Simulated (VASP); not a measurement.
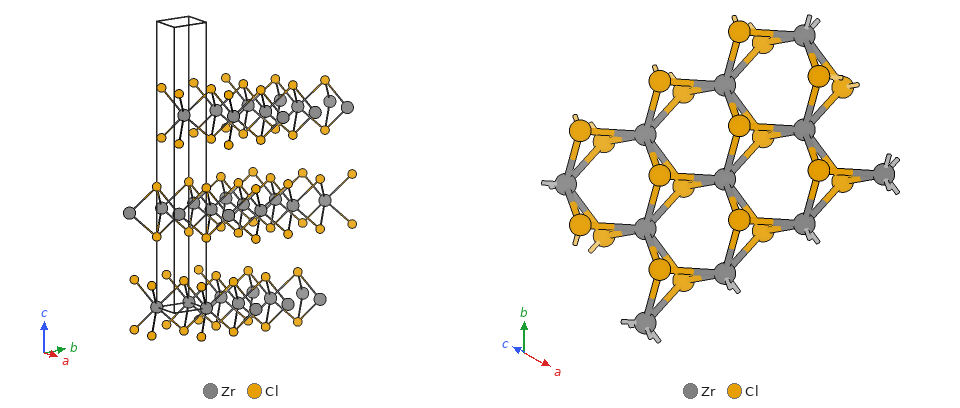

Left: the structure. Right: its underlying net. Nodes are coloured by element. One layer is drawn. Short stubs are edges that leave the cut-out.

The compound is ZrCl₂ (space group R3m, No. 160), taken as an entry of the Crystallography Open Database, as set up for an electronic-structure calculation.

Bonds are taken as Cl–Zr below 2.9 Å; no other contact counts. Atoms with one bond or none are removed and atoms with two bonds are replaced by edges, until no such atom is left.

The result is a binodal (3,6)-connected, two-periodic (layers) net: Cl is a 3-connected node; Zr is a 6-connected node, in the ratio 2:1. It is the net of the trigonal-prismatic layers of 2H-MoS2. The layers lie parallel to (001).

```tsv
node	links	point symbol	coordination sequence
Cl	3	4³	3 13 9 24 15 36 21 48 27 60
Zr	6	4³·6¹²	6 6 18 12 30 18 42 24 54 30
```

Run time: the PBE single point behind this (3 atoms in its input) needed 8.8 min on one MPI rank of AMD EPYC 7R13 (Zen 3). Command: `mpirun -np 1 vasp_std > vasp.out`. The host was shared, so the time is rough.
